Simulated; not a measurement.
Single-point calculation, with input and output: ZrN

System: ZrN (Fm-3m, 2 atoms in the cell).
Method: DFT, PBE, plane waves, PAW.

The structure derives from an entry of the Crystallography Open Database.

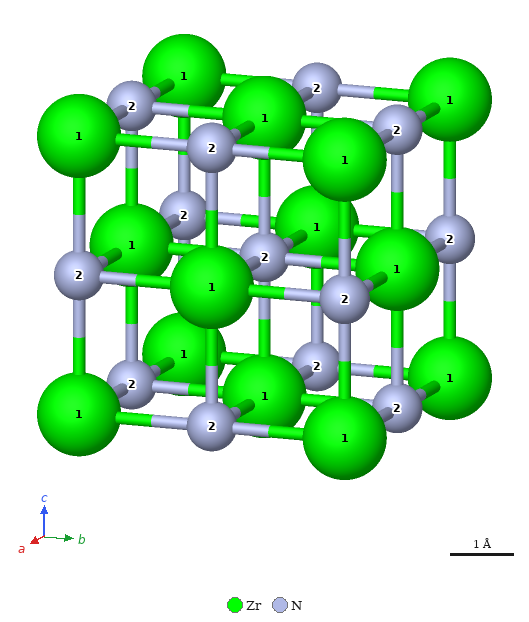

Figure 1. The input geometry (ball-and-stick view of the cell 4 times as large as that of the calculation, set on its symmetry axes, seen slightly off an axis; atoms are numbered from 1 in the order of the input). Near neighbours in the crystal (not all of them lie inside the picture): Zr has 6 N at 2.29 Å; N has 6 Zr at 2.29 Å.

The input:
```yaml
crystal:
  lattice:
    - [0.0, 2.2918116126, 2.2918116126]
    - [2.2918116126, 0.0, 2.2918116126]
    - [2.2918116126, 2.2918116126, 0.0]
  atoms:
    - { symbol: Zr, position: [0.0, 0.0, 0.0] }
    - { symbol: "N", position: [0.5, 0.5, 0.5] }
basis:
  ecutwfc: 420
kpoints:
  mp_grid: { grid: [16, 16, 16] }
hamiltonian:
  xc: pbe
scf:
  max_iter: 50
output:
  forces: true
  eigenvalues: true
  stress: true
```

Hardware: 1 thread of Intel Xeon @ 2.50GHz (Skylake/Cascade Lake), 189 GiB of memory available, shared host.

Launched with:
```bash
dft run input.yaml --threads 1 --pin off --max-ram 3072MiB --backend cpu --events-out ev --progress --plain --runs-dir out
```

Output:
```
Error: YAML parse error: `scf.occupations.method` is required: fixed only where the cell keeps a band gap throughout the run, explicit beside scf.occupations.values (under evaluate: without them), else a smearing such as fermi_dirac (scf.occupations.width is optional; its entry in the input reference gives the default)
```

Outcome:

```csv
quantity,value
outcome,refused by the program
space group (tolerance 0.01 Å),Fm-3m (225)
```

What went wrong:

This input holds a deliberate fault: no occupation method (`scf.occupations`). The program refused the input: “YAML parse error: `scf.occupations.method` is required: fixed only where the cell keeps a band gap throughout the run, explicit beside scf.occupations.values (under evaluate: without them), else a smearing such as fermi_dirac (scf.occupations.width is optional; its entry in the input reference gives the default)” Results for this metal are sensitive to the k-point mesh.

Time and hardware: the run behind this (2 atoms in its input) lasted 0.07 s of wall time on one thread of Intel Xeon at 2.5 GHz (Skylake/Cascade Lake). The machine was shared, so the time is rough. The program was a development build.
